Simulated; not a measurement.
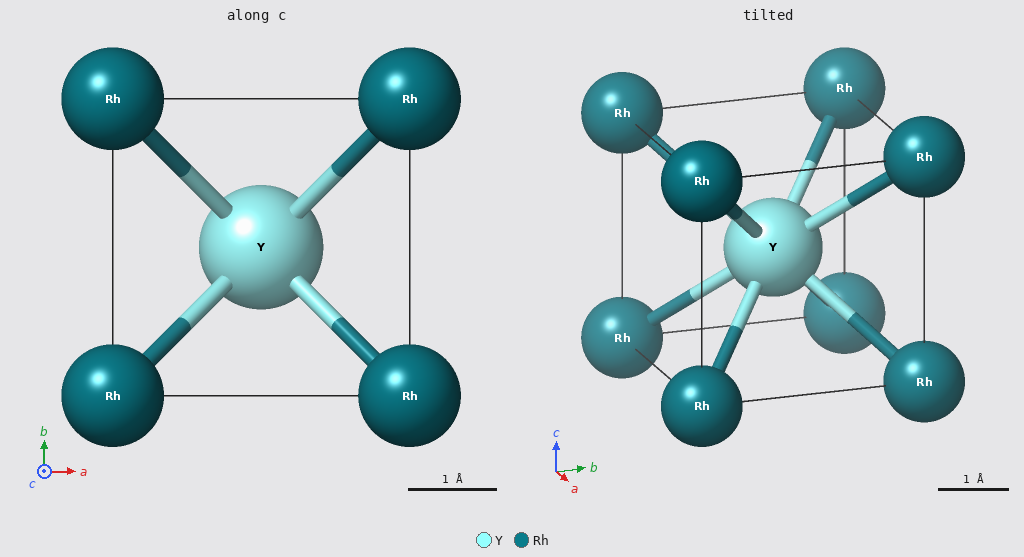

Ball-and-stick drawing of the structure, looking along the c axis and slightly off an axis. The parallelepiped is the simulation cell.

The input file of the run:
```yaml
crystal:
  lattice:
    - [3.407, 0.0, 0.0]
    - [0.0, 3.407, 0.0]
    - [0.0, 0.0, 3.407]
  atoms:
    - { symbol: "Y", position: [0.5, 0.5, 0.5] }
    - { symbol: Rh, position: [0.0, 0.0, 0.0] }
basis:
  ecutwfc: 420
kpoints:
  mp_grid: { grid: [14, 14, 14] }
hamiltonian:
  xc: pbe
scf:
  occupations: { method: gaussian, width: 0.15 }
output:
  forces: true
  stress: true
  eigenvalues: true
  write_density: true
  write_potential: true
  elf: true
  volumetric_format: npy
```
Run as:
```sh
dft run input.yaml --threads 1 --pin off --max-ram 1228MiB --backend cpu --events-out ev --progress --plain --runs-dir out
```

Calculation details: DFT PBE, scalar-relativistic, plane waves, PAW; a basis cut at 420 eV, a 14×14×14 sampling of the Brillouin zone, Gaussian smearing of 0.15 eV, no spin polarisation.

Question: What is the electronic character?

Answer: No gap: in this calculation bands cross the Fermi level.

Question: What is the pressure at this volume?

Answer: The computed pressure is 2.7 GPa (compressed: it would expand).

Source of the structure: a structure as deposited in the Crystallography Open Database. Earlier steps of the study may have refined or changed the cell and positions. A calculation with the program used it as input.

The PBE single point behind this (2 atoms in its input) took 5.4 s (wall time) on one thread (processor not recorded). The program was a development build.
